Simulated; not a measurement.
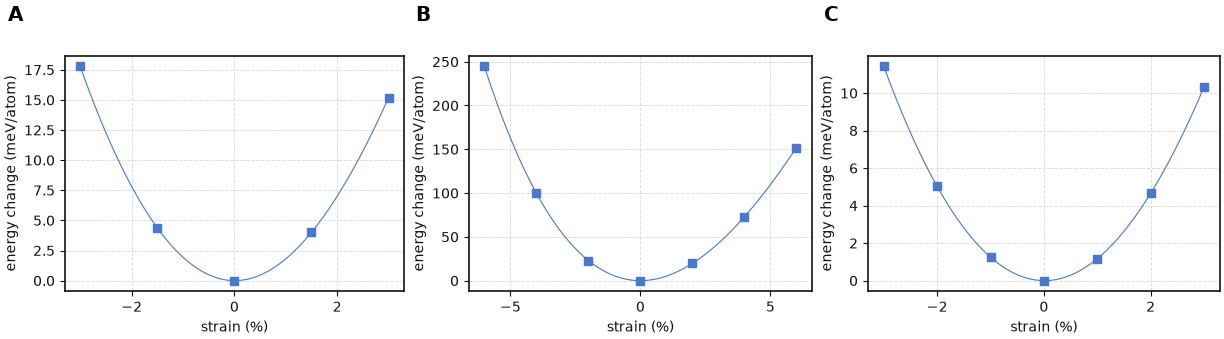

Each panel shows the energy change against strain for one of these solids: Cu, P6_3/mmc (No. 194), 11.3 Å³/atom, strain kind isotropic; SiGe, P6_3mc (No. 186), 21.2 Å³/atom, strain kind uniaxial c; TiSi, Cmmm (No. 65), 14.1 Å³/atom, strain kind biaxial ab.

Method: energy, stress and cell of a relaxed crystal along a series of strains, atoms and what the cell freedom names relaxed within the symmetry; stress is positive in compression; plane waves with PAW datasets, Γ-centred k mesh; energies extrapolated to zero smearing. Level: PBEsol, no spin polarisation.

> Which panel belongs to which solid?

A is TiSi (energy change from 0.00 meV/atom to 17.78 meV/atom); B is Cu (energy change from 0 meV/atom to 245 meV/atom); C is SiGe (energy change from 0.00 meV/atom to 11.42 meV/atom).

For Cu, limits of the calculation: given cell holds a small stress on this mesh.

For SiGe, limits of the calculation: a crossing between the sampled k points may be missed.

For TiSi, limits of the calculation: given cell holds a small stress on this mesh.

Wall times: PBEsol single point (9 runs, 2 to 4 atoms), 3.5 to 8.1 s each; PBEsol cell relaxation (10 runs, 4 atoms), 28 to 47 s each. They ran on 1 to 2 threads of AMD EPYC 9R45 (Zen 5) or Intel Xeon 6975P-C (Granite Rapids). The times give a sense of scale, and aren't a controlled comparison. The hosts were shared, so the times are rough. The program was a development build.
